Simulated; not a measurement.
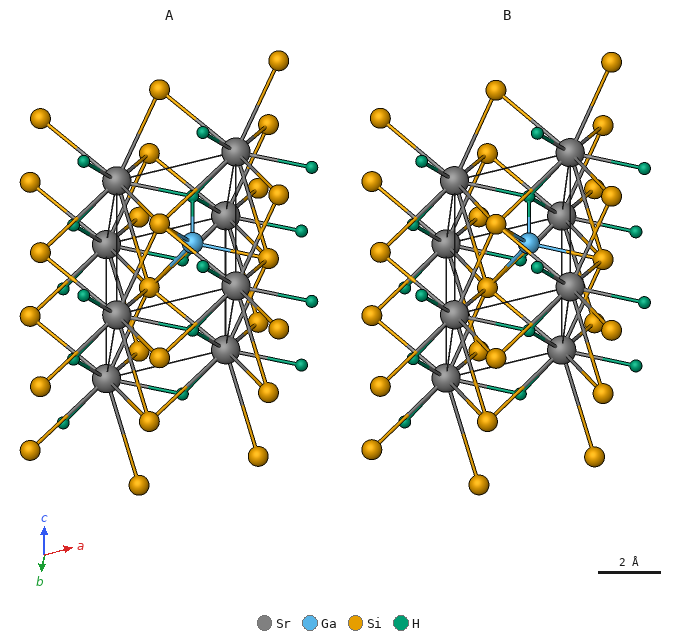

Two geometries of solid SrGaSiH (built on the measured structure type) at its r2SCAN-relaxed geometry: one is the relaxed structure, the other was perturbed away from it. The picture is a ball-and-stick view of the cell of the calculation, seen from a free direction.

These are results of DFT, r2SCAN, plane waves, PAW, not measurements. Settings: plane-wave cutoff 500 eV; k-point mesh 12 × 12 × 6; occupations fixed; no spin polarisation.

Which one is perturbed?

Answer. Structure A is the perturbed one. The cell is strained by +3.1 % along a and none across it (volume +3.1 %). The atoms were relaxed with r2SCAN under that strain, and this is a single point on that geometry. It costs 8.0 meV per atom. Pressure: 0.0 GPa before, −1.9 GPa after. The principal stresses (compression positive) are −0.2 GPa along [1 2 2], −1.2 GPa along [1 2 −1], −4.3 GPa along a. The forces stay under 0.01 eV/Å. Some distances before and after: Ga–Si 2.459 → 2.467 to 2.510 Å, Si–Sr 3.279 → 3.258 to 3.328 Å, H–Sr 2.457 → 2.471 to 2.505 Å, Si–Sr 3.654 → 3.638 to 3.701 Å. The space group (tolerance 0.01 Å) goes from P3m1 (No. 156) to Cm (No. 8).

Run times: of two timed runs behind this (r2SCAN single point; inputs of 4 atoms), the shorter needed 12 s of wall time and the longer 29 s, on 4 threads of Arm Neoverse V1. Launch command: `dft run input.yaml --threads 4 --pin off --max-ram 4608MiB --backend cpu --events-out ev --progress --plain --runs-dir out`. The hosts were shared with other jobs. The program was a development build.
